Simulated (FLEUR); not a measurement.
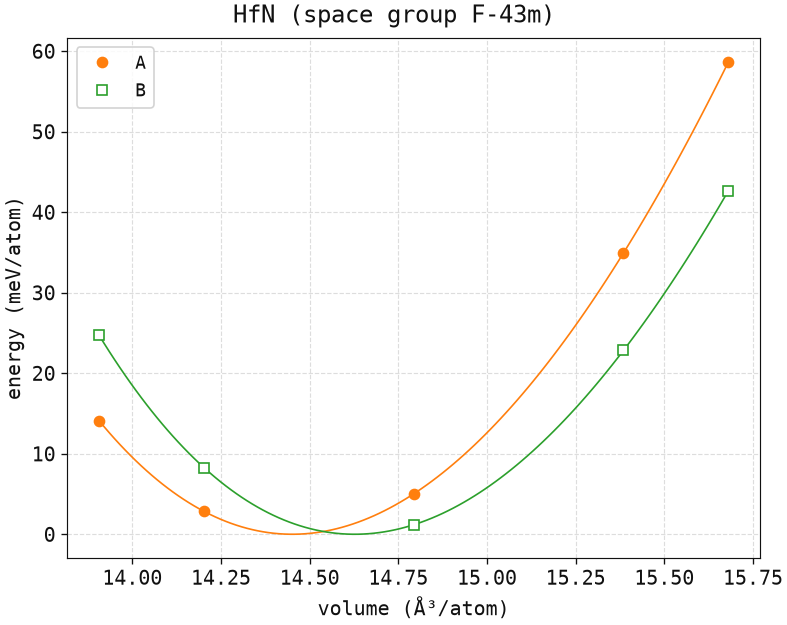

The plot gives the computed energy against volume, with one curve for each functional, for HfN (space group F-43m). The labels are replaced by letters. In alphabetical order the cases are: SCAN; r2SCAN.

Method: all-electron LAPW DFT, no spin polarisation; energies at scaled volumes of the given cell, shape and fractions fixed, counted from the fit's minimum, third-order Birch-Murnaghan fit (FLEUR MaX-R8.1 (later development tree)). All runs: no spin polarisation.

k mesh 9×9×9; occupations Fermi–Dirac; smearing width 0.05 eV; potentials all electron.

Which letter stands for which functional?

A: SCAN; B: r2SCAN.
